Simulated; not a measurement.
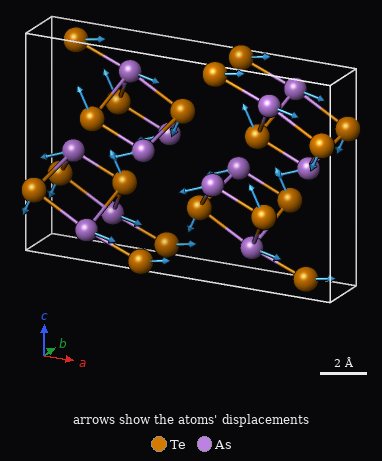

The lowest optical mode of a crystal of Te$_{3}$As$_{2}$, space group C2/m (No. 12), at the zone centre. The blue arrows give the relative displacements of the atoms. Style: ball-and-stick. Shown: the conventional cell (2 times the calculation's cell), slightly off an axis. Lengths and directions refer to the drawn axes.

Computed with DFT LDA, scalar-relativistic, plane waves, PAW. Set-up: plane-wave cutoff 420 eV; k-point mesh 10 × 10 × 4; occupations gaussian; smearing width 0.02 eV; no spin polarisation.

Frequencies are those without the non-analytic (LO–TO) term.

**Is this crystal at a minimum with respect to the drawn distortion?**

Yes: this softest mode has a real frequency, and so have all others here. That speaks for this wave vector alone: the rest of the zone isn't judged here. This is the B_u mode at 5.9 meV, the lowest optical level, infrared-active by symmetry. It mainly bends the As–Te bonds; the kinetic energy is shared as Te 67 %, As 33 %.

Timing: the LDA phonon run behind this took 29 min (wall time) on 2 threads of AMD EPYC 9R45 (Zen 5), with a peak memory of 3.9 GiB. Command: `dft run input.yaml --threads 2 --pin off --max-ram 6144MiB --backend cpu --events-out ev --progress --plain --runs-dir out`. The host was shared, so the time is rough. The program was a development build.
